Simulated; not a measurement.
LiSi

```xyz
16
Lattice="6.1371 0.0000 0.0000 0.0000 6.1371 0.0000 0.0000 0.0000 6.1371" Properties=species:S:1:pos:R:3 pbc="T T T"
Si    0.0000    0.0000    0.0000
Si    3.0686    3.0686    0.0000
Si    3.0686    0.0000    3.0686
Si    0.0000    3.0686    3.0686
Si    1.5343    1.5343    1.5343
Si    4.6028    4.6028    1.5343
Si    4.6028    1.5343    4.6028
Si    1.5343    4.6028    4.6028
Li    4.6028    1.5343    1.5343
Li    1.5343    4.6028    1.5343
Li    1.5343    1.5343    4.6028
Li    4.6028    4.6028    4.6028
Li    3.0686    0.0000    0.0000
Li    0.0000    3.0686    0.0000
Li    0.0000    0.0000    3.0686
Li    3.0686    3.0686    3.0686
```

Space group Fd-3m; a cell that goes back to a database of computed crystals (as listed there, or changed since), not necessarily the ambient phase.

Computed with an electronic-structure code, Kohn-Sham DFT of a periodic cell, PBE, built-in PAW.

In a PAW calculation such maps are meaningful between the atoms, not at the nuclei.

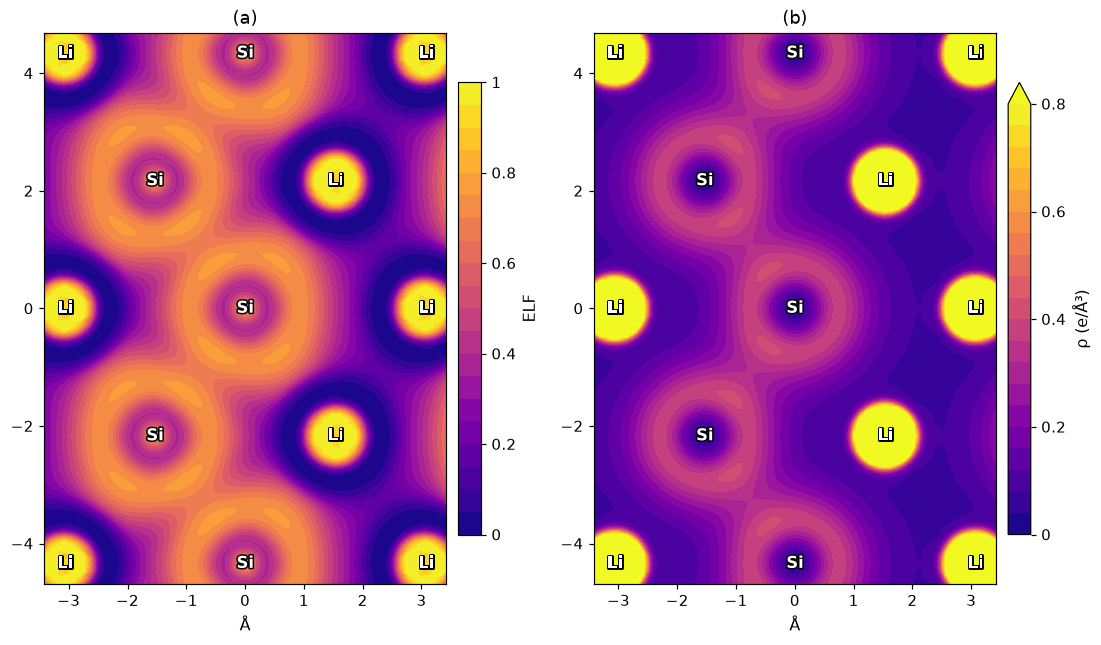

Figure 1. (a) electron localisation function; (b) valence pseudo-density on the (101) plane of the conventional cell.

> Describe what can be read from this map.

- Atoms in the plane: Si and Li.
- Li–Si (2.66 Å): ρ at the midpoint is about 0.18 e/Å³; the ELF peaks at about 0.75 in the valence shell of Si, 1.0 Å from its nucleus, and is about 0.65 at the midpoint.
- Li–Si (3.07 Å): ρ at the midpoint is about 0.14 e/Å³; the ELF peaks at about 0.70 in the valence shell of Si, 0.9 Å from its nucleus, and is about 0.40 at the midpoint.
- Between the atoms the lowest density in this plane is 0.06 e/Å³.
- The features right at Li lie inside the PAW spheres, where the map follows smoothed inner orbitals and isn't to be read closely.

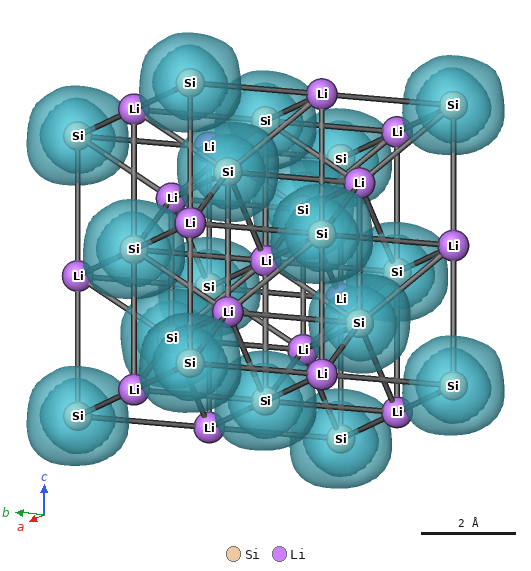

Figure 2. Isosurface of the ELF at 0.7 (cyan), seen at an oblique angle. Only the valence region is drawn (cores and ρ < 0.01 e/Å³ removed). Sticks mark near contacts.

> Where are the electrons localised?

The ELF exceeds this value in eight regions wrapped around Si (the valence shell of each), counted in one cell of 16 atoms. Regions shared between cells count once.

> Does the calculation give a band gap?

It is metallic or semimetallic at this level of theory: no gap opens.

Timing: the PBE single point behind this (4 atoms in its input) took 0.75 s (wall time) on 2 threads of Arm Neoverse V1, with a peak memory of 0.29 GiB. The command was `dft run input.yaml --threads 2 --pin off --max-ram 5120MiB --backend cpu --events-out ev --progress --plain --runs-dir out`. The host was shared, and the program was a development build.
